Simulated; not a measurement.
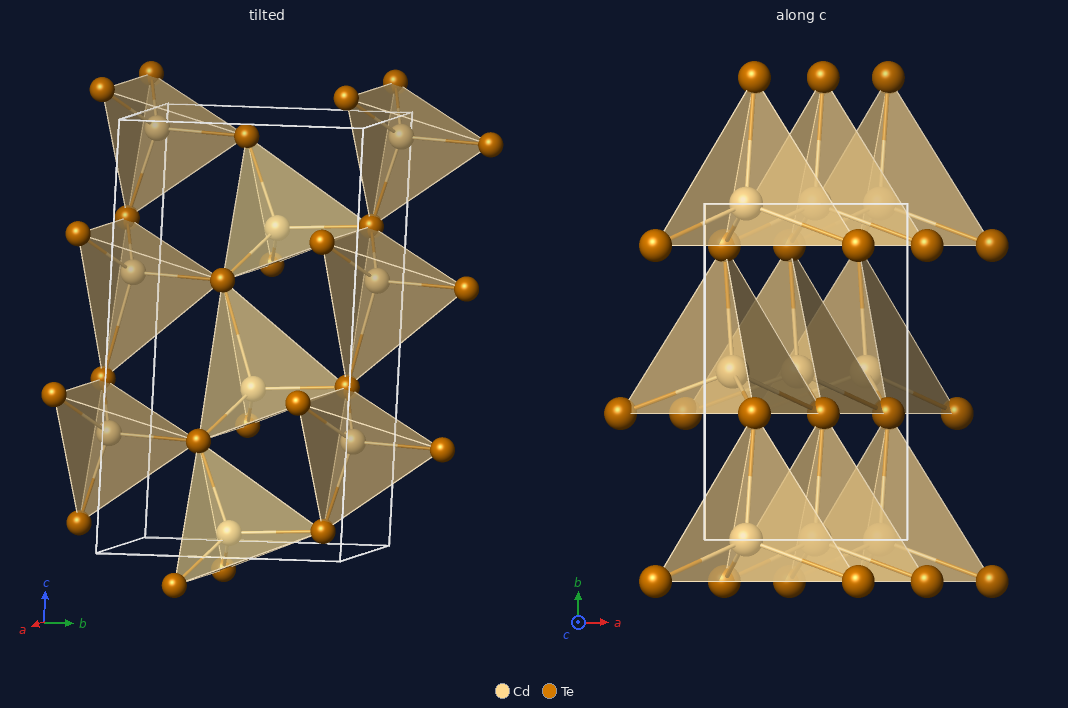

Polyhedral representation of a periodic structure, projected slightly off an axis and along the c axis. The parallelepiped is the conventional unit cell. A few atoms beyond the faces are included. Cell: a = 4.676 Å, b = 7.637 Å, c = 12.915 Å, α = 90.00°, β = 99.81°, γ = 90.00°.

- The solid is CdTe.
- The structure has P2_1 (No. 4) symmetry and a primitive monoclinic lattice.
- Cell content: 6 Cd, 6 Te, that is 6 formula units.
- The polyhedra are CdTe4 tetrahedra; they share corners.
- The neighbours of Cd are four Te in a distorted tetrahedral arrangement at about 2.9 to 3.4 Å. About every Te there are four Cd in a distorted tetrahedral arrangement at about 2.9 to 3.4 Å.
- The bonds build a three-dimensional framework.

The structure was taken from a structure listed in the Materials Project. The cell was then strained or its atoms displaced on purpose. An electronic-structure calculation with the program was run on it.

The PBE single point behind this (12 atoms in its input) took 73 s (wall time) on 2 threads of Intel Xeon Platinum 8375C (Ice Lake), with a peak memory of 1.8 GiB. The host was shared, and the program was a development build.
